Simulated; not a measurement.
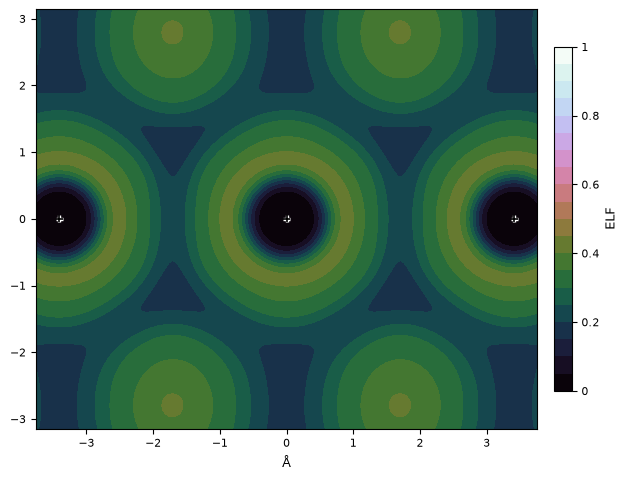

The electron localisation function on a plane through atoms (crosses mark nuclei in the plane).

All numbers below come from Kohn-Sham DFT of a periodic cell, PBE, built-in PAW.

Candidates:
A. Pb, a = 3.41 Å, b = 6.03 Å, c = 5.59 Å, α = 90.00°, β = 90.00°, γ = 90.00°. Space group Cmcm; computed pressure about 5 GPa in this cell.
B. MnPd, a = 3.11 Å, b = 3.11 Å, c = 3.11 Å, α = 90.00°, β = 90.00°, γ = 90.00°. Space group Pm-3m; a structure from a database of computed crystals, not necessarily the ambient phase; spin-polarised.
C. Nb (slab), a = 2.99 Å, b = 2.99 Å, c = 24.77 Å, α = 90.00°, β = 90.00°, γ = 120.00°. 

Q: Which system is this?

A: Candidate A: Pb on the (010) plane of the conventional cell, which holds Pb. Pb–Pb (3.41 Å): the ELF is about 0.20 at the midpoint; no localised pair shows between them.

Wall-clock times: PBE single point (2 atoms), 3.5 s on 2 threads; PBE relaxation (2 atoms), 5 s on 2 threads; PBE band structure (5 atoms), 14 s on 4 threads. They ran on Arm Neoverse V1. This isn't a like-for-like benchmark. The hosts were shared, and the program was a development build.
